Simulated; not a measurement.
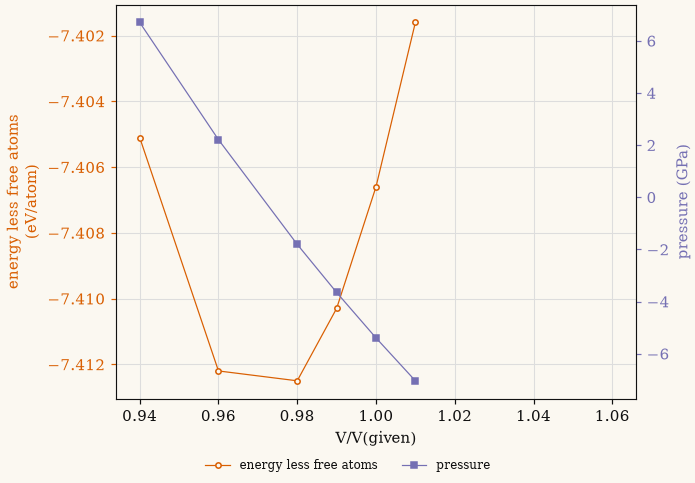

The figure shows the energy less free atoms and pressure against V/V(given) for CoSi₂, space group Fm-3m (No. 225).

Cell as given: a = 3.794 Å, b = 3.794 Å, c = 3.794 Å, α = 60.00°, β = 60.00°, γ = 60.00°; 3 atoms.

Computed with an electronic-structure code: periodic Kohn-Sham DFT of a crystal at fixed atoms, scaled to the stated factor times the given cell; pressure positive in compression, energy less spherical unpolarised free atoms. Level: PBEsol, collinear spin. The state reached is without moments.

```tsv
setting	value
method	all-electron LAPW
relativity	scalar
k mesh	11×11×11
occupations	Fermi–Dirac
smearing width	0.05 eV
basis error target	1 (meV/atom)
nucleus	Gaussian
```

V(given) is 12.87 Å³/atom.

The points at V/V(given) 1.02, 1.04 and 1.06 are left out of the plot. What values does the calculation give there?

```csv
V/V(given),energy less free atoms (eV/atom),pressure (GPa)
1.02,-7.3953,-8.6
1.04,-7.3792,-11.4
1.06,-7.3587,-14.0
```

Keep in mind: the moment on Co can depend on the start.

Cost: 9 timed runs behind this (inputs of 3 atoms) took 56 s to 1.8 min of wall time each (median 65 s), on one thread of Arm Neoverse V1. Launch command: `dft run input.yaml --threads 1 --pin off --max-ram 6144MiB --backend cpu --events-out ev --progress --plain --runs-dir out`. The hosts were shared, and the program was a development build.
